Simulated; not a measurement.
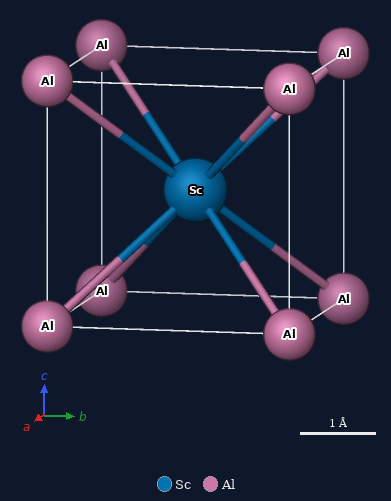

Lattice vibrations of solid ScAl, space group Pm-3m (No. 221), at the zone centre. Style: ball-and-stick. Shown: the cell of the calculation, slightly off an axis.

Computed with DFT LDA, scalar-relativistic, plane waves, PAW. Settings: plane-wave cutoff 420 eV; k-point mesh 12 × 12 × 12; occupations fermi dirac; smearing width 0.15 eV; no spin polarisation.

The frequencies depend somewhat on the k-mesh and the smearing.

Question: List the optical modes.

Answer: The calculation's cell holds 2 atoms, so there are 3 optical modes, in 1 level. The optical modes span T₁u. No level is unstable.

```json
{"level": "1", "symmetry": "T₁u", "frequency (cm⁻¹)": "295", "activity": "infrared-active"}
```

In this calculation the crystal has no gap, so free carriers would screen its infrared response.

The displacement patterns (one member of each degenerate set):

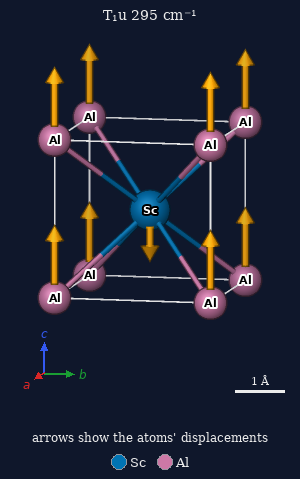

The LDA phonon run behind this needed 3 min (wall time) on 2 threads of virtual AMD Turin (Zen 5), with a peak memory of 1.3 GiB. The command was `dft run input.yaml --threads 2 --pin off --max-ram 6144MiB --backend cpu --events-out ev --progress --plain --runs-dir out`. The host was shared, and the program was a development build.
